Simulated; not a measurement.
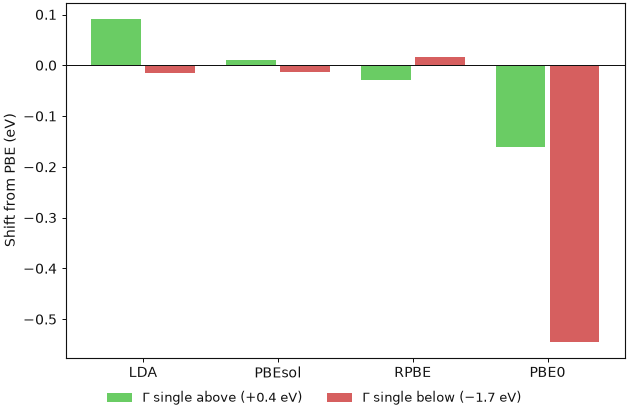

Levels near the Fermi level of hcp Sc, space group P6_3/mmc (No. 194), 2 atoms in the cell (a = 3.309 Å, c = 5.273 Å (hexagonal axes)), a metal, by five methods on one cell, as shifts from PBE. Each level is counted from the Fermi level of its run and named by k point, degeneracy (spin aside) and side; the legend gives its PBE energy.

Q: Which method departs most from PBE, and how?

A: PBE0: it moves Γ single above by −0.16 eV and Γ single below by −0.54 eV. Exact exchange pushes filled levels down from the Fermi level and so widens the occupied bands. At these levels the other methods stay within 0.09 eV of PBE.

| method | Γ single above (eV) | Γ single below (eV) |
| --- | --- | --- |
| LDA | 0.51 | −1.67 |
| PBE | 0.41 | −1.66 |
| PBEsol | 0.42 | −1.67 |
| RPBE | 0.39 | −1.64 |
| PBE0 | 0.25 | −2.20 |

Settings. LDA: LDA with D3(BJ) dispersion, built-in PAW, 9×9×5 k mesh, 420 eV cutoff, Fermi-Dirac smearing of 0.05 eV. PBE: built-in PAW, 9×9×5 k mesh, 420 eV cutoff, Fermi-Dirac smearing of 0.05 eV. PBEsol: built-in PAW, 9×9×5 k mesh, 420 eV cutoff, Fermi-Dirac smearing of 0.05 eV. RPBE: built-in PAW, 9×9×5 k mesh, 420 eV cutoff, Gaussian smearing of 0.05 eV. PBE0: built-in PAW, 7×7×4 k mesh in the self-consistent step, 420 eV cutoff, Gaussian smearing of 0.05 eV. No run carries moments or holds spin-orbit coupling.

LDA, PBEsol, RPBE and PBE0: the PAW data sets were made with another functional. LDA, PBE, PBEsol and RPBE: with so many states at the Fermi level a magnetic or distorted state may lie lower. PBE0: the k mesh is thin for exact exchange. PBE0: unscreened exact exchange wrongly thins out the states at the Fermi level of a metal. The meshes or smearings differ, which moves the Fermi levels.

Run times: 5 timed runs behind this (inputs of 2 atoms) took 1.1 to 40 s of wall time each (median 2.2 s), on 1 to 2 threads of Arm Neoverse V1 or Intel Xeon at 2.3 GHz. Of these: RPBE single point, 1.1 s on one thread; PBE single point, 1.4 s on one thread; PBEsol single point, 2.2 s on one thread. Each time covers all that its run computed. The hosts were shared, so the times are rough. The program was a development build.
